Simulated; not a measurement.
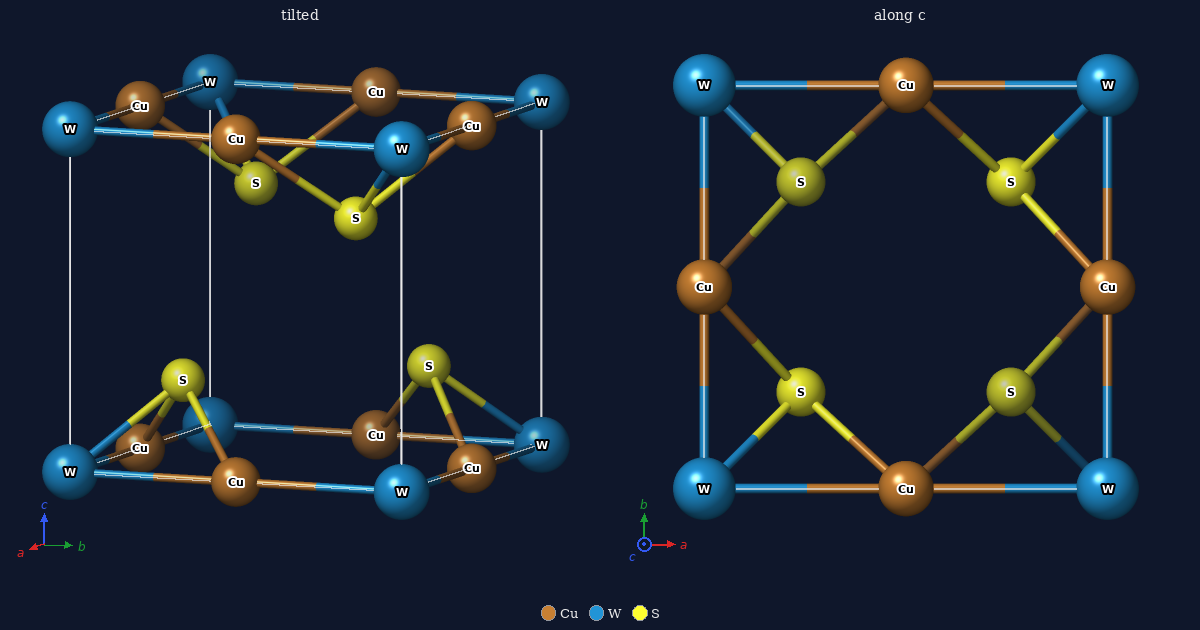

Drawn in the ball-and-stick manner and seen slightly off an axis and along the c axis. The outline marks the conventional unit cell.

Cu$_{2}$WS$_{4}$, space group P-42m (No. 111), a = 5.385 Å, b = 5.385 Å, c = 5.181 Å, α = 90.00°, β = 90.00°, γ = 90.00°. The initial geometry was a structure listed in the Materials Project. Earlier steps of the study, as a rule a relaxation of our own, may have changed the cell and positions, so they can lie some per cent off the listed ones. It was run through an electronic-structure code as a DFT input.

This one geometry was computed with an electronic-structure code (DFT, plane waves, PAW) at five levels of theory: HSE06, PBE0, r2SCAN, PBE and PBE with spin-orbit coupling.

Question: Which level gives the highest pressure at this volume, and what does that say about its equilibrium volume?

Answer: Highest: PBE (3.2 GPa) and PBE with spin-orbit coupling (3.1 GPa), which points to the largest equilibrium volume. Lowest, with the smallest volume: HSE06 (1.4 GPa), PBE0 (1.3 GPa) and r2SCAN (0.9 GPa). Levels within 0.5 GPa of each other can't be told apart.

Question: How does the band gap change with the level of theory?

Answer: PBE with spin-orbit coupling: a gap of 1.30 eV, indirect; PBE: a gap of 1.33 eV, indirect; r2SCAN: a gap of 1.47 eV, indirect; HSE06: a gap of 2.17 eV, indirect; PBE0: a gap of 2.89 eV, indirect.

Question: Collect the results in a table.

Answer:
| level | cutoff (eV) | k-mesh of the run's cell | gap (eV) | pressure (GPa) |
| --- | --- | --- | --- | --- |
| HSE06 | 420 | 4×4×4 | 2.17 | 1.4 |
| PBE0 | 420 | 4×4×4 | 2.89 | 1.3 |
| r2SCAN | 500 | 6×6×6 | 1.47 | 0.9 |
| PBE | 420 | 6×6×6 | 1.33 | 3.2 |
| PBE with spin-orbit coupling | 420 | 6×6×6 | 1.30 | 3.1 |

Gaps are taken on the k-mesh, the band path or extra points of each run.

Time and hardware: 5 timed runs behind this (inputs of 7 atoms) took 7 s to 1.8 min of wall time each (median 39 s), on 4 threads of Intel Xeon 6975P-C (Granite Rapids). Of these: PBE band structure, 7 s; r2SCAN single point, 9.7 s; HSE06 single point, 90 s; PBE0 single point, 1.8 min. Launch command: `dft run input.yaml --threads 4 --pin off --max-ram 5529MiB --backend cpu --events-out ev --progress --plain --runs-dir out`. This isn't a like-for-like benchmark. The hosts were shared with other jobs. The program was a development build.
